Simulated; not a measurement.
# Nb5Ga3: a trial structure relaxed

Where does Nb5Ga3 go from the start given, structure reported for this formula (I4/mcm, No. 140)?

Method: DFT PBE, scalar-relativistic, plane waves, PAW.

### 1 Starting point

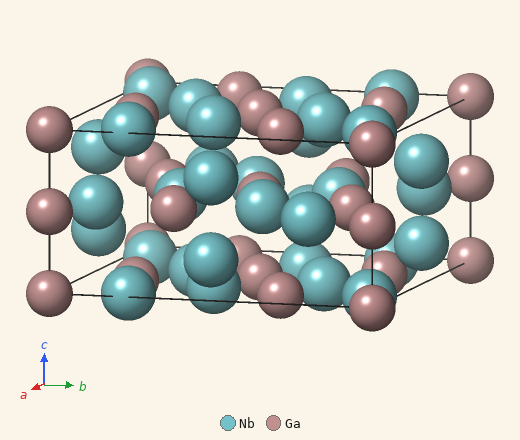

Start, viewed slightly off an axis; niobium teal, gallium pink. Atoms on the faces are drawn again on the opposite ones. The cell drawn here is the conventional one.

Coordinates:

```cif
data_structure
_symmetry_space_group_name_H-M 'I4/mcm'
_symmetry_Int_Tables_number 140
_cell_length_a 10.3010
_cell_length_b 10.3010
_cell_length_c 5.0600
_cell_angle_alpha 90.000
_cell_angle_beta 90.000
_cell_angle_gamma 90.000
_cell_volume 536.92
loop_
_atom_site_label
_atom_site_type_symbol
_atom_site_symmetry_multiplicity
_atom_site_Wyckoff_symbol
_atom_site_fract_x
_atom_site_fract_y
_atom_site_fract_z
_atom_site_occupancy
Nb1 Nb 16 k 0.07610 0.22150 0.00000 1
Nb2 Nb 4 b 0.00000 0.50000 0.25000 1
Ga1 Ga 8 h 0.16540 0.66540 0.00000 1
Ga2 Ga 4 c 0.00000 0.00000 0.00000 1
```

### 2 Quick check of gap, pressure and forces

input.yaml reads:

```yaml
crystal:
  lattice:
    - [-5.1505, 5.1505, 2.53]
    - [5.1505, -5.1505, 2.53]
    - [5.1505, 5.1505, -2.53]
  atoms:
    - { symbol: Nb, position: [0.7215, 0.5761, 0.2976] }
    - { symbol: Nb, position: [0.5761, 0.2785, 0.8546] }
    - { symbol: Nb, position: [0.2785, 0.4239, 0.7024] }
    - { symbol: Nb, position: [0.4239, 0.7215, 0.1454] }
    - { symbol: Nb, position: [0.7785, 0.0761, 0.8546] }
    - { symbol: Nb, position: [0.9239, 0.7785, 0.7024] }
    - { symbol: Nb, position: [0.2215, 0.9239, 0.1454] }
    - { symbol: Nb, position: [0.0761, 0.2215, 0.2976] }
    - { symbol: Nb, position: [0.25, 0.75, 0.5] }
    - { symbol: Nb, position: [0.75, 0.25, 0.5] }
    - { symbol: Ga, position: [0.1654, 0.6654, 0.8308] }
    - { symbol: Ga, position: [0.6654, 0.8346, 0.5] }
    - { symbol: Ga, position: [0.8346, 0.3346, 0.1692] }
    - { symbol: Ga, position: [0.3346, 0.1654, 0.5] }
    - { symbol: Ga, position: [0.5, 0.5, 0.0] }
    - { symbol: Ga, position: [0.0, 0.0, 0.0] }
basis:
  ecutwfc: 420
kpoints:
  mp_grid: { grid: [4, 4, 4] }
hamiltonian:
  xc: pbe
scf:
  occupations: { method: gaussian, width: 0.1 }
  lower_state_search: "off"
output:
  forces: true
  stress: true
  eigenvalues: true
```

Run with:

```console
> dft run input.yaml --threads 4 --pin off --max-ram 10240MiB --backend cpu --events-out ev --progress --plain --runs-dir out
```

Standard output, cut to the lines that bear on the results:

```text
[...]
SCF converged after 9 iterations
Free energy (F): -68221.125216 eV
[...]
E sigma→0 (E₀):  -68221.097325 eV
Entropy (-TS):   -0.055783 eV (-3.486 meV/atom)
Fermi energy:    16.240459 eV
[...]
--- Forces (eV/Å), atoms counted from 1 ---
  atom   1  Nb     0.68462939     1.71882618    -0.00000000
  atom   2  Nb    -1.71882618     0.68462939    -0.00000000
  atom   3  Nb    -0.68462939    -1.71882618     0.00000000
  atom   4  Nb     1.71882618    -0.68462939     0.00000000
  atom   5  Nb     0.68462939    -1.71882618    -0.00000000
  atom   6  Nb    -1.71882618    -0.68462939    -0.00000000
  atom   7  Nb    -0.68462939     1.71882618     0.00000000
  atom   8  Nb     1.71882618     0.68462939    -0.00000000
[...]
--- Stress (GPa, compression-positive) ---
       13.124489       0.000000      -0.000000
        0.000000      13.124489      -0.000000
       -0.000000      -0.000000      -1.455848
  P = ⅓ Tr σ = 8.2644 GPa (82.644 kbar)
--- Band table (eV; the first three rows and the last of 13) ---
[...]
```

Run time: 13 s. Hardware: 4 threads of Arm Neoverse V1, shared host; peak memory 1.2 GiB.

From the probe: pressure 8.3 GPa, largest force 1.85 eV/Å, gap on this mesh none (metal). Stress or forces are large, so a loose relaxation on a coarse mesh comes first.

### 3 Coarse relaxation

Edit input.yaml of step 2 so:

```diff
@@ -35 +35,6 @@
   eigenvalues: true
+relax:
+  adjacent_minimum: "off"
+  f_tol: 0.04
+  max_steps: 70
+  cell: { stress_tol: 0.4 }
```

Run with:

```console
> dft run input.yaml --threads 4 --pin off --max-ram 10240MiB --backend cpu --events-out ev --progress --plain --runs-dir out
```

Standard output:

```text
Warning: RAYON_NUM_THREADS=4 ignored (pool sized by the plan → 4); use --threads N
Engine: dft, aarch64-unknown-linux-gnu
Pseudopotentials: kind: paw
Pseudopotential: Nb, paw, valence charge 13, recommended cutoff 420 eV (normal), Nb.paw
Pseudopotential: Ga, paw, valence charge 13, recommended cutoff 420 eV (normal), Ga.paw
Functional definition: PBE
  parameter kappa = 0.804
  parameter beta = 0.06672455060314922
  exchange = pbe_x(kappa = kappa, mu = beta*pi^2/3)
  correlation = pbe_c(beta = beta)
Crystal: 16 atoms, lattice volume = 268.460 Å³
Basis set: ecut = 420 eV, 5233 PW (Γ), exchange–correlation on 108×108×108 points (8 copies of the dense FFT grid, shifted against one another)
Bands: 125, of which v1, the nominal top of the filled ones, is band 104 counted from 1 (103 counted from 0)
Symmetry: 16 space group operations
Space group: I4/mcm (ITA 140), of the structure as read, at distance tolerance 6.5e-5 Å
k-points: 13 of 64
Non-local potential: Nb, projectors of the file, l = 0: 3, l = 1: 2, l = 2: 2, l = 3: 1
Non-local potential: Ga, projectors of the file, l = 0: 2, l = 1: 2, l = 2: 3, l = 3: 1
PAW form: soft (Blöchl's): semilocal exchange-correlation on the pseudo side does not see the compensation charge
PAW one-centre angular grid: Nb, 590 points (default); XC on 64 Gauss nodes
PAW one-centre angular grid: Ga, 590 points (default); XC on 64 Gauss nodes
Initial density: superposition of atomic densities (neutral atoms: chi_scale 0, normalization atom), corrected by the library's trained network
Initial wavefunctions: pseudopotential atomic-orbital guess
Functional: x = pbe(κ = 0.804, μ = 0.2195149727645171), c = pbe(β = 0.06672455060314922)
SCF iter   1: F=—  HF=-68221.217437 eV  |F-HF|=—  |Δ(HF+E_count)|=         —  Δρ=8.63e-3  dr2=8.93e-1  ethr=1.77e-3  ⟨swp⟩=5.5  Hψ=6314  notcnv=0
preconditioner: auto → Kerker (q_TF=auto, 2.615 Å⁻¹)  [metal: Δε(μ)=0.022 eV  Ē_g=9.998 eV  σ=0.100 eV  W_gap=0.12  n_scr=78 (ndim 8)  ℏωp=25.6 eV  f_vac=0.000  D(μ)=10.09/eV (n_scr^D=78)]
SCF iter   2: F=—  HF=-68221.155423 eV  |F-HF|=—  |Δ(HF+E_count)|=   6.20e-2  Δρ=4.71e-3  dr2=2.87e-1  ethr=4.29e-4  ⟨swp⟩=1.0  Hψ=1872  notcnv=0
SCF iter   3: F=—  HF=-68221.129132 eV  |F-HF|=—  |Δ(HF+E_count)|=   2.63e-2  Δρ=1.33e-3  dr2=6.89e-3  ethr=1.38e-4  ⟨swp⟩=2.0  Hψ=1745  notcnv=0
SCF iter   4: F=—  HF=-68221.126146 eV  |F-HF|=—  |Δ(HF+E_count)|=   2.99e-3  Δρ=6.10e-4  dr2=1.57e-3  ethr=3.31e-6  ⟨swp⟩=2.0  Hψ=2283  notcnv=0
SCF iter   5: F=—  HF=-68221.125673 eV  |F-HF|=—  |Δ(HF+E_count)|=   4.73e-4  Δρ=1.95e-4  dr2=3.63e-4  ethr=7.57e-7  ⟨swp⟩=2.1  Hψ=2284  notcnv=0
SCF iter   6: F=—  HF=-68221.125610 eV  |F-HF|=—  |Δ(HF+E_count)|=   6.21e-5  Δρ=7.73e-5  dr2=2.73e-5  ethr=1.75e-7  ⟨swp⟩=2.0  Hψ=2294  notcnv=0
SCF iter   7: F=—  HF=-68221.125217 eV  |F-HF|=—  |Δ(HF+E_count)|=   3.93e-4  Δρ=3.09e-5  dr2=4.42e-6  ethr=1.31e-8  ⟨swp⟩=2.0  Hψ=2459  notcnv=0  defer=5
SCF iter   8: F=—  HF=-68221.125216 eV  |F-HF|=—  |Δ(HF+E_count)|=   1.05e-6  Δρ=8.41e-6  dr2=3.42e-7  ethr=2.12e-9  ⟨swp⟩=2.0  Hψ=2155  notcnv=0  defer=5
SCF iter   9: F=-68221.125216 eV  HF=-68221.125216 eV  |F-HF|=6.66e-9  |Δ(HF+E_count)|=   4.22e-8  Δρ=1.52e-6  dr2=1.03e-8  ethr=4.81e-11  ⟨swp⟩=9.2  Hψ=6090  notcnv=0
SCF 1 converged in 9 iterations: F = -68221.125216 eV  dr2 = 1.03e-8
relax step   1: F+E_penalty+E_count = -68221.12521600 eV  Δ(F+E_penalty+E_count) = +0.000e0 eV  max|allowed force component| = 1.719e0 eV/Å  Δτ_max = 0.0000 Å  P = +8.264 GPa  Ω = 268.460 Å³  (9 SCF iters, dr2 threshold 1.00e-7 eV, accepted)
[... 15 lines left out ...]
relax step   2: F+E_penalty+E_count = -68222.28830899 eV  Δ(F+E_penalty+E_count) = -1.163e0 eV  max|allowed force component| = 3.479e-1 eV/Å  Δτ_max = 0.1165 Å  P = -2.282 GPa  Ω = 283.980 Å³  energy of the carried Pulay correction = -4.225e-3 eV  (8 SCF iters, dr2 threshold 1.60e-6 eV, accepted)
[... 14 lines left out ...]
relax step   3: F+E_penalty+E_count = -68222.33835094 eV  Δ(F+E_penalty+E_count) = -5.004e-2 eV  max|allowed force component| = 3.404e-1 eV/Å  Δτ_max = 0.0749 Å  P = +1.858 GPa  Ω = 278.012 Å³  energy of the carried Pulay correction = -2.629e-3 eV  (8 SCF iters, dr2 threshold 1.60e-6 eV, accepted)
[... 12 lines left out ...]
relax step   4: F+E_penalty+E_count = -68222.40925693 eV  Δ(F+E_penalty+E_count) = -7.091e-2 eV  max|allowed force component| = 2.455e-2 eV/Å  Δτ_max = 0.0397 Å  P = -0.333 GPa  Ω = 280.882 Å³  energy of the carried Pulay correction = -3.401e-3 eV  (7 SCF iters, dr2 threshold 1.60e-6 eV, accepted)
[... 11 lines left out ...]
relax step   5: F+E_penalty+E_count = -68222.41058785 eV  Δ(F+E_penalty+E_count) = -1.331e-3 eV  max|allowed force component| = 5.605e-3 eV/Å  Δτ_max = 0.0027 Å  P = +0.090 GPa  Ω = 280.059 Å³  energy of the carried Pulay correction = -3.180e-3 eV  (6 SCF iters, dr2 threshold 4.72e-7 eV, accepted)
[... 11 lines left out ...]
relax step   6: F+E_penalty+E_count = -68222.41365863 eV  Δ(F+E_penalty+E_count) = -3.071e-3 eV  max|allowed force component| = 5.618e-3 eV/Å  Δτ_max = 0.0000 Å  P = +0.088 GPa  Ω = 280.059 Å³  stress off target by 1.26e-1 GPa  SCF on the basis re-selected at this cell (its energy is not comparable with the rows above)  (6 SCF iters)
basis re-selected at this cell: Δ(F+E_penalty+E_count) = -3.071e-3 eV, ΔP = -0.002 GPa vs the last step (what re-selecting the basis moved, of the pressure what is left beyond the Pulay correction that the steps carried, after the strain that the cell walked since its last selection, with what the two solves' SCF thresholds leave and, on support functions, any second-order correction that the steps lacked; it is no measure of the basis error at this ecutwfc). This SCF's stress stands 1.26e-1 GPa from its target on what of the cell is left free (relax.cell.stress_tol is 4.00e-1 GPa) and its largest allowed force component is 5.62e-3 eV/Å (relax.f_tol is 4.00e-2 eV/Å): within both
SCF converged after 6 iterations
Free energy (F): -68222.413659 eV
Harris-Foulkes:  -68222.413659 eV  (|F-HF|=4.07e-10)
Internal energy: -68222.329938 eV  (E = F + TS)
E sigma→0 (E₀):  -68222.371798 eV
Entropy (-TS):   -0.083721 eV (-5.233 meV/atom)
Fermi energy:    15.458153 eV
--- Per-component energies (eV) ---
  E_band       = -757.424187
  E_kinetic    = 4635.660148
  E_local      = -17405.350810  (includes V_loc(G=0)·N_el)
  E_nonlocal   = 3730.871460
  E_hartree    = 7135.489942
  E_xc         = -2174.334686
  E_vxc        = -2482.980250  (∫ρ·V_xc dr)
  E_paw        = -42646.638081  (= ΣΔE_a)
  E_vpaw       = -3506.603773  (= ΣTr[D̂ρ^β])
  E_aug_tail   = -0.000622  (compensation charges beyond the density's cutoff)
  E_ewald      = -21498.027290
  E_smearing   = -0.083721  (= −TS)
  E_closure    = 0.000000  (closes the sum)
  Σ components = -68222.413659   (vs F -68222.413659, Δ=0.00e0)
--- Forces (eV/Å), atoms counted from 1 ---
  atom   1  Nb    -0.00561830    -0.00356794     0.00000000
  atom   2  Nb     0.00356794    -0.00561830    -0.00000000
  atom   3  Nb     0.00561830     0.00356794    -0.00000000
  atom   4  Nb    -0.00356794     0.00561830    -0.00000000
  atom   5  Nb    -0.00561830     0.00356794     0.00000000
  atom   6  Nb     0.00356794     0.00561830    -0.00000000
  atom   7  Nb     0.00561830    -0.00356794     0.00000000
  atom   8  Nb    -0.00356794    -0.00561830    -0.00000000
  atom   9  Nb     0.00000000     0.00000000     0.00000000
  atom  10  Nb     0.00000000     0.00000000     0.00000000
  atom  11  Ga     0.00273560     0.00273560     0.00000000
  atom  12  Ga    -0.00273560     0.00273560     0.00000000
  atom  13  Ga    -0.00273560    -0.00273560     0.00000000
  atom  14  Ga     0.00273560    -0.00273560     0.00000000
  atom  15  Ga     0.00000000     0.00000000     0.00000000
  atom  16  Ga     0.00000000     0.00000000    -0.00000000
  max |Σ_I F_I| component: 8.24e-18 eV/Å
--- Stress (GPa, compression-positive) ---
        0.069590      -0.000000      -0.000000
       -0.000000       0.069590       0.000000
       -0.000000       0.000000       0.125930
  P = ⅓ Tr σ = 0.0884 GPa (0.884 kbar)
--- Band table (eV; the first three rows and the last of 13) ---
  k-point 0: bands = ["-39.3355", "-39.2361", "-39.2155", "-39.2155", "-39.1818", "-39.1689", "-39.1390", "-39.1390", "-39.1142", "-38.9134", "-16.6612", "-15.6149", "-15.6149", "-15.6066", "-15.4791", "-15.4694", "-15.4694", "-15.4323", "-15.4323", "-15.4320", "-15.4090", "-15.3798", "-15.3524", "-15.3307", "-15.2872", "-15.2872", "-15.2102", "-15.1856", "-15.1856", "-15.0472", "-15.0147", "-15.0147", "-15.0112", "-15.0042", "-15.0042", "-14.9961", "-14.9838", "-14.9838", "-14.9743", "-14.0900", "0.5582", "0.8334", "0.8334", "0.9512", "0.9559", "1.0388", "1.0505", "1.1850", "1.1850", "1.2539", "1.3302", "1.3302", "1.3443", "1.3468", "1.3488", "1.3488", "1.3524", "1.3605", "1.3605", "1.3752", "1.3762", "1.3857", "1.3860", "1.3863", "1.3931", "1.3952", "1.3952", "1.3964", "1.3964", "1.4016", "6.3759", "7.9026", "8.6814", "9.0758", "9.0758", "11.3745", "11.3847", "11.3847", "11.9192", "12.0486", "12.5663", "12.5663", "12.6150", "12.6767", "12.7660", "12.8620", "12.8620", "13.0181", "13.4682", "13.4921", "13.4921", "13.8270", "13.8708", "14.0317", "14.0317", "14.0676", "14.3524", "14.3771", "14.3771", "14.7096", "14.9686", "15.0020", "15.4478", "15.4478", "15.7024", "15.7024", "15.8002", "16.5345", "16.5345", "16.7179", "17.1159", "17.1463", "17.5066", "17.5066", "17.5490", "17.7843", "17.8700", "17.8700", "18.2407", "18.2940", "18.5016", "18.5149", "18.5149", "18.6501", "18.7968"]
[... 3 lines left out ...]
--- Relaxed structure (5 steps of the walk, 5 accepted, 1 SCFs on fresh bases) ---
  F+E_penalty+E_count = -68222.41365863 eV   max|allowed force component| = 5.618e-3 eV/Å   (the final SCF, on the basis selected at the relaxed cell)
  cell:  # Å, volume = 280.0592 Å³
    - [-5.279650977050915, 5.279650977050915, 2.511767310203452]
    - [5.279650977050915, -5.279650977050915, 2.511767310203452]
    - [5.279650977050915, 5.279650977050915, -2.511767310203452]
  atoms:
    - { symbol: Nb, position: [0.7332303169167729, 0.5777571497299455, 0.31098746664671834] }
    - { symbol: Nb, position: [0.5777571497299454, 0.2667696830832272, 0.8445268328131728] }
    - { symbol: Nb, position: [0.2667696830832273, 0.4222428502700545, 0.6890125333532817] }
    - { symbol: Nb, position: [0.42224285027005437, 0.7332303169167729, 0.1554731671868272] }
    - { symbol: Nb, position: [0.7667696830832272, 0.07775714972994549, 0.844526832813173] }
    - { symbol: Nb, position: [0.9222428502700545, 0.7667696830832272, 0.6890125333532817] }
    - { symbol: Nb, position: [0.2332303169167727, 0.9222428502700546, 0.15547316718682724] }
    - { symbol: Nb, position: [0.07775714972994557, 0.23323031691677273, 0.3109874666467183] }
    - { symbol: Nb, position: [0.25000000000000006, 0.75, 0.5] }
    - { symbol: Nb, position: [0.75, 0.25000000000000006, 0.5] }
    - { symbol: Ga, position: [0.16606046292907015, 0.6660604629290702, 0.8321209258581403] }
    - { symbol: Ga, position: [0.6660604629290703, 0.8339395370709299, 0.5] }
    - { symbol: Ga, position: [0.8339395370709299, 0.33393953707092977, 0.16787907414185965] }
    - { symbol: Ga, position: [0.3339395370709298, 0.16606046292907017, 0.5] }
    - { symbol: Ga, position: [0.5, 0.5, 1.9997904356105672e-19] }
    - { symbol: Ga, position: [2.1050425638006166e-19, -1.0525212819003806e-20, 1.999790435610585e-19] }
```

Run time: 73 s. Hardware: 4 threads of Arm Neoverse V1, shared host; peak memory 1.2 GiB.

Step by step:

```csv
step,energy from step 1 (eV/cell),largest force component (eV/Å),pressure (GPa),volume (Å³)
1,0.0000,1.7188,8.26,268.46
2,-1.1631,0.3479,-2.28,283.98
3,-1.2131,0.3404,1.86,278.01
4,-1.2840,0.0246,-0.33,280.88
5,-1.2854,0.0056,0.09,280.06
6,-1.2884,0.0056,0.09,280.06
```

Step 1 is the start. Step 6 repeats the geometry before it on a plane-wave basis chosen anew for that cell, so its energy need not be comparable with the rows above.

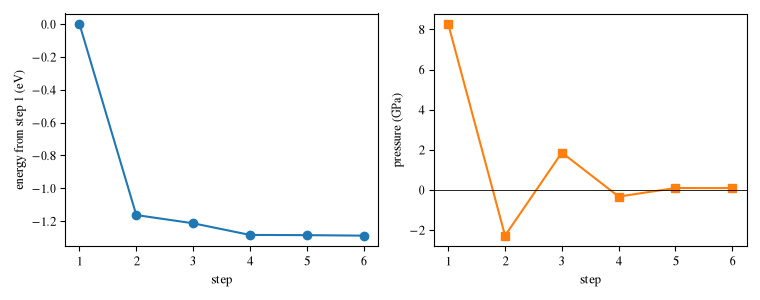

Energy and pressure along the relaxation.

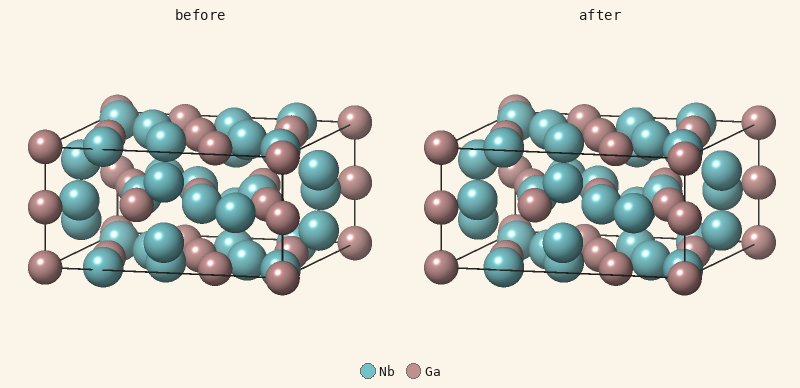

Before and after, at one scale.

Lengths and angles in the start's conventional setting:

|  | before | after | change |
| --- | --- | --- | --- |
| a (Å) | 10.301 | 10.559 | +2.5 % |
| b (Å) | 10.301 | 10.559 | +2.5 % |
| c (Å) | 5.060 | 5.024 | -0.7 % |
| volume (Å³/atom) | 16.78 | 17.50 | +4.3 % |
| shortest distance (Å) | 2.413 | 2.512 | +4.1 % |
| space group (0.01 Å) | I4/mcm | I4/mcm | same |

The run keeps the 16 symmetry operations of the start, so it could not have lowered the symmetry.

[end of part 1 of 2]
